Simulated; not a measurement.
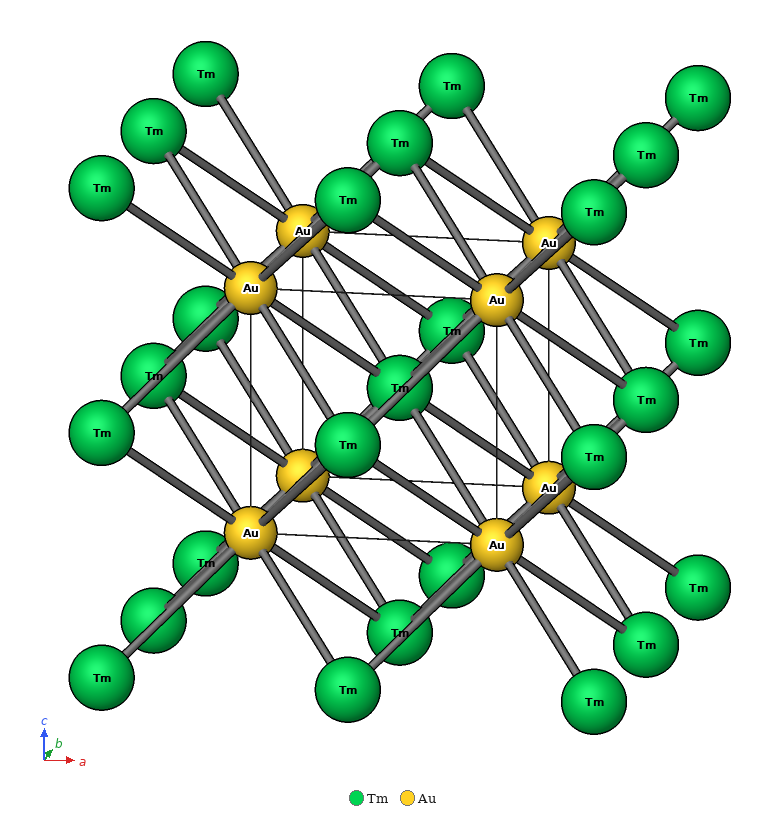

Ball-and-stick model, viewed slightly off an axis. The edges of the conventional unit cell are marked. Outside the box, the atoms bonded to those within are drawn.

The bonds drawn are Au–Tm up to 3.41 Å (cut-off distances).

The composition is TmAu.

**Which prototype does it follow?**

Caesium chloride (CsCl, B2) type.

**How many neighbours does Au have, and of what kind?**

Each Au has eight Tm in a cubic arrangement.

**Describe the environment of the Tm atoms.**

Each Tm has eight Au in a cubic arrangement.

**Is the bonded network molecular, chain-like, layered or three-dimensional?**

The bonds build a three-dimensional framework.

The initial geometry was a structure as deposited in the Crystallography Open Database. Earlier steps of the study may have refined or changed the cell and positions. It was run through an electronic-structure code as a DFT input.

At this level of theory the cell isn't at rest (compressed, at 6 GPa), so its distances can differ from those at equilibrium, the more so the softer the solid.

Cost: the run behind this (2 atoms in its input) took 21 s (wall time) on 3 threads of Arm Neoverse V1, with a peak memory of 0.4 GiB. The command was `dft run input.yaml --threads 3 --pin off --max-ram 6144MiB --backend cpu --events-out ev --progress --plain --runs-dir out`. The host was shared, and the program was a development build.
